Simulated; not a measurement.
System: MoS2 (slab).

Input file:

```
crystal:
  lattice:
    - [3.134659268, 0.0, 0.0]
    - [-1.567329634, 2.7146945583, 0.0]
    - [0.0, 0.0, 23.9375765799]
  atoms:
    - { symbol: S, position: [0.0, 0.0, 0.1879889547] }
    - { symbol: Mo, position: [0.6666666667, 0.3333333333, 0.2552219154] }
    - { symbol: S, position: [0.3333333333, 0.6666666667, 0.3224548761] }
    - { symbol: S, position: [0.6666666667, 0.8333333333, 0.4578069235] }
    - { symbol: Mo, position: [1.3333333333, 1.1666666667, 0.5250398842] }
    - { symbol: S, position: [1.0, 1.5, 0.5922728449] }
basis:
  ecutwfc: 420
kpoints:
  mp_grid: { grid: [12, 12, 1] }
hamiltonian:
  xc: pbe
  pseudopotentials: { kind: paw, paw: { folder: soft_1 } }
  dispersion: d3bj
scf:
  occupations: { method: gaussian, width: 0.1 }
output:
  forces: true
  eigenvalues: true
  write_density: true
  write_potential: true
  elf: true
  volumetric_format: npy
efield:
  axis: 3
  dipole_correction: true
  ramp_width: 0.04
```

Launched as:

```sh
dft run input.yaml --threads 1 --pin off --max-ram 3072MiB --backend cpu --events-out ev --progress --plain --runs-dir out
```

A point of a scan over the structure, not its minimum; computed without spin polarisation; PAW files of the earlier set (soft_1).

Computed with DFT PBE+D3(BJ), scalar-relativistic, plane waves, PAW.

> Predict the valence pseudo-density and electron localisation function between the atoms.

Mo–S (2.42 Å): the density is about 0.56 e/Å³ at the midpoint; the ELF peaks at about 0.85 in the valence shell of S, 0.8 Å from its nucleus, and is about 0.40 at the midpoint.

> Does the calculation make it a metal, or give it a gap?

It has no gap at the Fermi level at this level of theory.

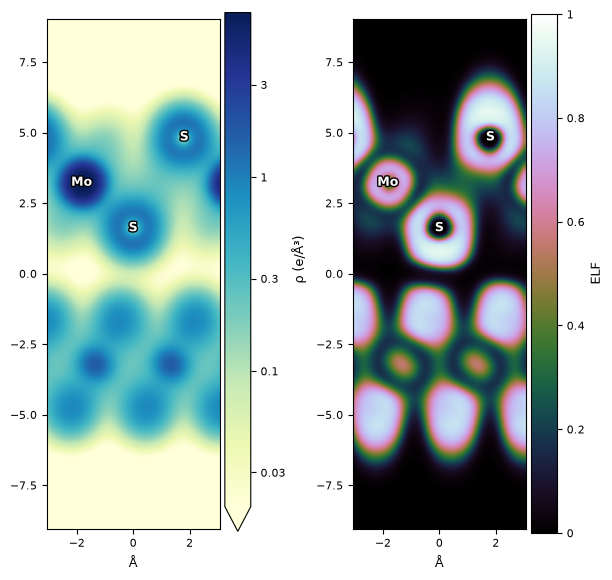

Computed valence pseudo-density and electron localisation function on the (110) plane of the calculation cell, a cut from vacuum to vacuum, in this order. Atoms just off the plane (S, 0.8 Å away and Mo, 0.8 Å away) can leave unmarked features too.

In a PAW calculation such maps are meaningful between the atoms, not at the nuclei.
